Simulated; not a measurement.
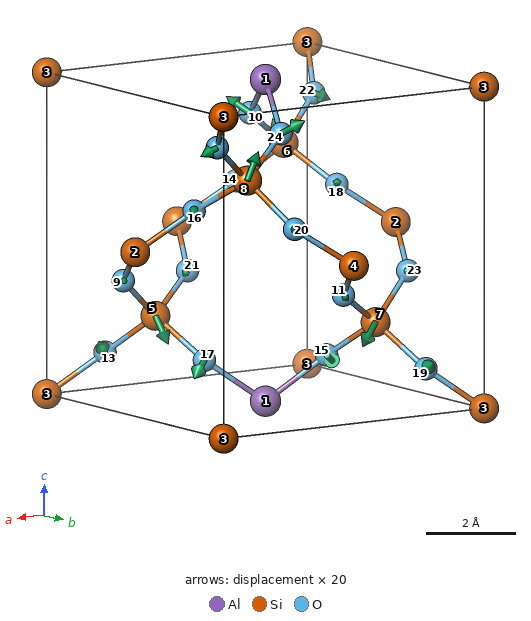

A relaxation of a defect cell of composition AlSi7O16 (cell charge −1). The starting structure is drawn; green arrows show the displacements, 20 times their true length.

The picture is a ball-and-stick view of the cell of the calculation, seen from a free direction.

These are results of an electronic-structure code, DFT PBE, scalar-relativistic, plane waves, PAW, not measurements.

The input:
```yaml
crystal:
  lattice:
    - [5.0262964608, -5.0262964608, 0.0]
    - [-5.0262964608, -5.0262964608, 0.0]
    - [0.0, 0.0, -7.3717295607]
  atoms:
    - { symbol: Al, position: [0.5, 0.5, 0.0] }
    - { symbol: Si, position: [0.0, 0.5, 0.5099681122] }
    - { symbol: Si, position: [0.0, 1.0, 1.0] }
    - { symbol: Si, position: [0.5, 1.0, 0.4900318878] }
    - { symbol: Si, position: [0.7567433794, 0.2557702985, 0.2557521414] }
    - { symbol: Si, position: [0.2557702985, 0.2432566206, 0.7442478586] }
    - { symbol: Si, position: [0.2432566206, 0.7442297015, 0.2557521414] }
    - { symbol: Si, position: [0.7442297015, 0.7567433794, 0.7442478586] }
    - { symbol: O, position: [0.9255436776, 0.3230226674, 0.3900804176] }
    - { symbol: O, position: [0.4319532667, 0.311747789, 0.8642907124] }
    - { symbol: O, position: [0.422406605, 0.8265849872, 0.367763493] }
    - { symbol: O, position: [0.9127497816, 0.8356111568, 0.8733042606] }
    - { symbol: O, position: [0.8356111568, 0.0872502184, 0.1266957394] }
    - { symbol: O, position: [0.3230226674, 0.0744563224, 0.6099195824] }
    - { symbol: O, position: [0.311747789, 0.5680467333, 0.1357092876] }
    - { symbol: O, position: [0.8265849872, 0.577593395, 0.632236507] }
    - { symbol: O, position: [0.688252211, 0.4319532667, 0.1357092876] }
    - { symbol: O, position: [0.1734150128, 0.422406605, 0.632236507] }
    - { symbol: O, position: [0.1643888432, 0.9127497816, 0.1266957394] }
    - { symbol: O, position: [0.6769773326, 0.9255436776, 0.6099195824] }
    - { symbol: O, position: [0.577593395, 0.1734150128, 0.367763493] }
    - { symbol: O, position: [0.0872502184, 0.1643888432, 0.8733042606] }
    - { symbol: O, position: [0.0744563224, 0.6769773326, 0.3900804176] }
    - { symbol: O, position: [0.5680467333, 0.688252211, 0.8642907124] }
  host:
    lattice:
      - [-2.5131482304, 2.5131482304, 3.6858647803]
      - [2.5131482304, -2.5131482304, 3.6858647803]
      - [2.5131482304, 2.5131482304, -3.6858647803]
    atoms:
      - { symbol: Si, position: [0.0, 0.0, 0.0] }
      - { symbol: Si, position: [0.75, 0.25, 0.5] }
      - { symbol: O, position: [0.375, 0.2174794929, 0.3424794929] }
      - { symbol: O, position: [0.9674794929, 0.625, 0.8424794929] }
      - { symbol: O, position: [0.7825205071, 0.125, 0.1575205071] }
      - { symbol: O, position: [0.875, 0.0325205071, 0.6575205071] }
total_charge: -1
basis:
  ecutwfc: 420
  xc_grid: 2
kpoints:
  mp_grid: { grid: [2, 2, 2], shift: [0.5, 0.5, 0.5] }
hamiltonian:
  xc: pbe
scf:
  occupations: { method: gaussian, width: 0.02 }
output:
  forces: true
  stress: false
  eigenvalues: true
  charged_corrections:
    defect_position: [0.5, 0.5, 0.0]
    epsilon: [[3.8795, 0.0, 0.0], [0.0, 3.8795, 0.0], [0.0, 0.0, 4.0911]]
  write_density: true
  write_potential: true
  elf: true
  volumetric_format: npy
relax:
  adjacent_minimum: "off"
  f_tol: 0.03
  max_steps: 40
```

Command:
```bash
dft run input.yaml --threads 8 --pin off --max-ram 16384MiB --backend cpu --events-out ev --progress --plain --runs-dir out
```

**What happened in the run?**

The largest moves, 0.037 Å, are those of Si5, Si6, Si7 and Si8. Si6 goes roughly along [2 1 3]. Largest moves by element: Si 0.037 Å, O 0.035 Å. Al stays in place. The lattice vectors keep their values. Among the contacts that change: Si5–O17 1.609 → 1.590 Å, Si5–O13 1.629 → 1.635 Å, Al1–O10 1.739 → 1.745 Å. Bond angles that change, for instance: O12–Si8–O24 110.8° → 112.8°. The energy falls by 0.108 eV per cell of the calculation in 3 geometry steps. Largest force component: 1.1 eV/Å at the start, 0.025 eV/Å at the end. The run took 4.1 s on 8 threads of Arm Neoverse V1, on a shared host, peak memory 0.45 GiB.

Limits of the set-up: the periodic images lie only 7.1 Å apart, so the values are limited by the cell's size; the cell is charged, on a uniform background, and energies carry no finite-size correction.
